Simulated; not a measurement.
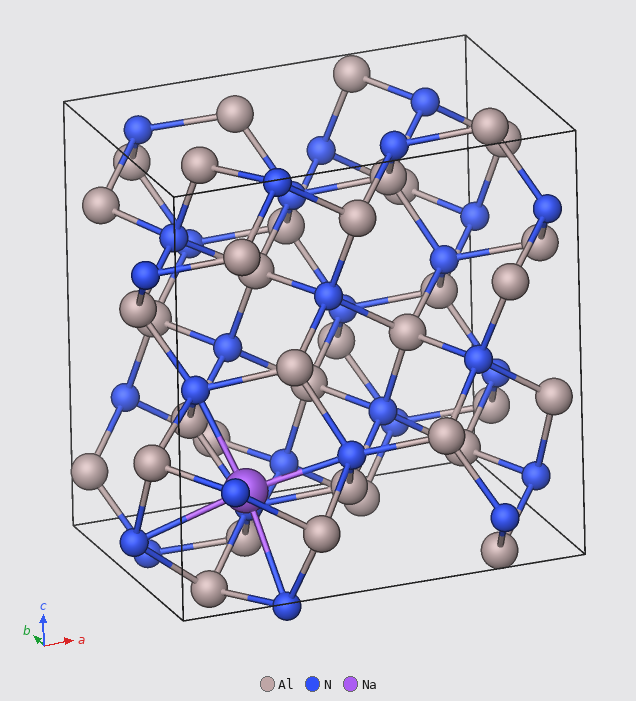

Ball-and-stick representation of a periodic structure, projected slightly off an axis. The simulation cell is outlined; an atom on or near a face, edge or corner is repeated at each equivalent position.

The structure is one of NaAl₂₄N₂₄. The space group is R3 (No. 146); the lattice is rhombohedral (trigonal R). It has 49 atoms to the cell (1 Na, 24 Al, 24 N). Al is linked to four N in a distorted tetrahedral arrangement. The bonds build a three-dimensional framework.

The cell started as a structure listed in the Materials Project, repeated into a supercell with a point defect put in. The atoms were relaxed in a fixed cell with DFT PBE, scalar-relativistic, plane waves, PAW.

Time and hardware: the PBE relaxation behind this (49 atoms in its input) took 27 s on 4 threads of Arm Neoverse V2, with a peak memory of 1 GiB. The host was shared, so the time is rough. The program was a development build.
